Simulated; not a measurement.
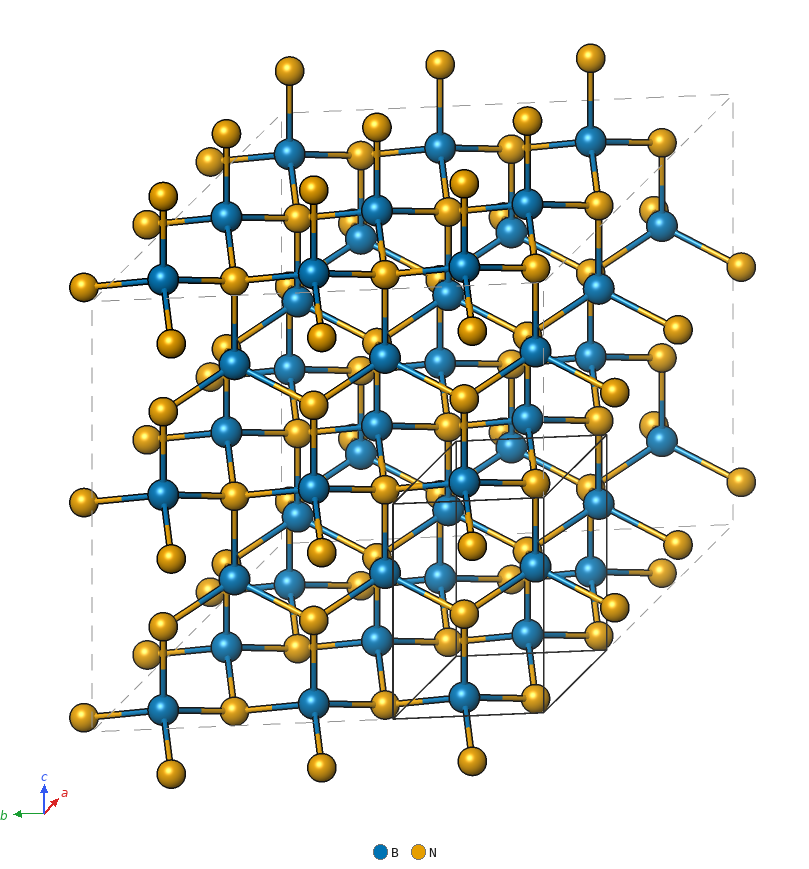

We look at a ball-and-stick model of the crystal from a general direction. One conventional unit cell is drawn solid; the view covers 3×3×2 cells. Some neighbours outside the box are added.

Explain the picture.

- The stoichiometry is BN.
- The symmetry is that of P6_3mc (No. 186), on a primitive hexagonal lattice.
- The structure is of the kind named wurtzite.
- It has 4 atoms to the cell (2 B, 2 N).
- B bonds to four N in a tetrahedral arrangement. Each N atom is coordinated by four B in a tetrahedral arrangement.
- The bonds build a three-dimensional framework.

The model was built from a structure as deposited in the Crystallography Open Database, with elements exchanged, so it need not be a known form of the compound. The cell was then strained or its atoms displaced on purpose. It was run through an electronic-structure code as a DFT input.

At this level of theory the cell isn't at rest (stretched, at -54 GPa and force components up to 0.8 eV/Å), so its distances can differ from those at equilibrium, the more so the softer the solid.

The PBE single point behind this (4 atoms in its input) took 3.1 s on one thread (processor not recorded). Launch command: `dft run input.yaml --threads 1 --pin off --max-ram 1331MiB --backend cpu --events-out ev --progress --plain --runs-dir out`. The program was a development build.
